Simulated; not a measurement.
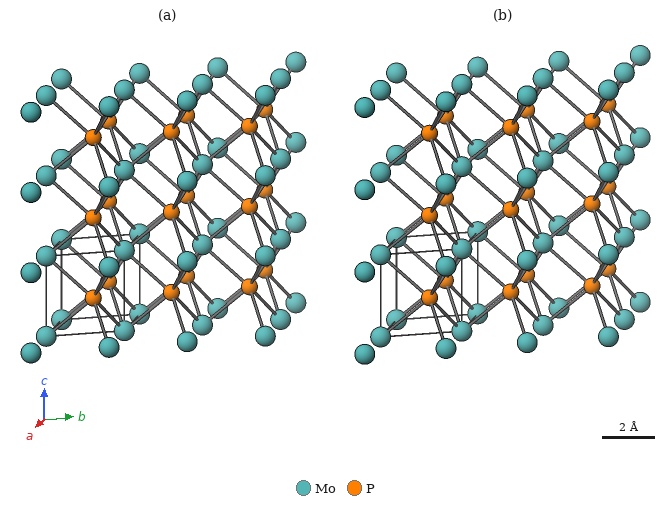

Left: a symmetric starting cell of MoP. Right: the same structure after one change, at the same scale. A ball-and-stick model of the cell of the calculation, repeated 2 × 3 × 3 with one cell outlined, seen slightly off an axis.

The calculation used DFT PBE, scalar-relativistic, plane waves, PAW. Set-up: plane-wave cutoff 420 eV; k-point mesh 15 × 15 × 14; occupations gaussian; smearing width 0.1 eV; no spin polarisation.

Question: Which change leads from the left to the right?

Answer: The cell is strained by +2.5 % along c and +4.0 % across it (volume +10.9 %), the atoms keeping their fractional coordinates. No relaxation follows. The starting cell wasn't computed here and needn't be at equilibrium, so the pressure needn't be due to the change alone.

Question: What does the change do?

Answer: Some distances before and after: Mo–P 2.451 → 2.534 Å. The space group stays P-6m2 (No. 187). The pressure is −16.2 GPa (not all of it need come from the change, since the unchanged cell can be under pressure at this level too). The principal stresses (compression positive) are −17.5 GPa along c and −15.5 GPa across it. All forces vanish by symmetry.

The PBE single point behind this (2 atoms in its input) took 6.2 s of wall time on one thread (processor not recorded). The program was a development build.
